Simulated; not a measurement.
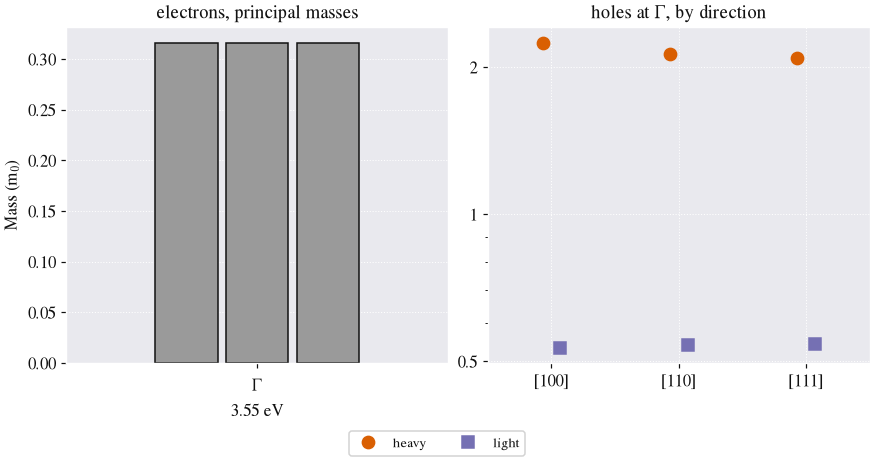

Effective masses at the band extrema of rocksalt KI, space group Fm-3m (No. 225), 2 atoms in the primitive cell, in a cell relaxed beforehand (cubic a = 7.005 Å), in units of the free-electron mass, from finite differences of the levels. Left, the three principal masses of each conduction valley, with its energy above the valence top; right, the masses of the bands that meet at the valence top. Each mass comes from the mean inverse mass of a pair of spin states, which spin-orbit coupling splits away from the extremum where the crystal has no centre of inversion.

PBEsol, built-in PAW set, spin-orbit coupling, no magnetisation, 6×6×6 k mesh, 420 eV cutoff, fixed occupations.

What are the masses of the lowest valley?

Answer. It lies at Γ, 3.55 eV above the valence top, and is isotropic with m* = 0.316.

How do the hole masses depend on direction?

Answer. Along [100] 2.24 and 0.533; along [110] 2.13 and 0.54; along [111] 2.09 and 0.543. In the Luttinger form that is γ1 = 1.16, γ2 = 0.36 and γ3 = 0.34.

Not shown: a further valence band at Γ, 1.042 eV under the top.

The PAW data sets were made with another functional. LDA, GGA and most meta-GGA functionals understate gaps. An understated gap makes light masses too light.

Cost: the run behind this (2 atoms in its input) took 31 s on one thread of Arm Neoverse V1, with a peak memory of 0.41 GiB. Command: `dft run input.yaml --threads 1 --pin off --max-ram 3072MiB --backend cpu --events-out ev --progress --plain --runs-dir out`. The host was shared, so the time is rough. The program was a development build.
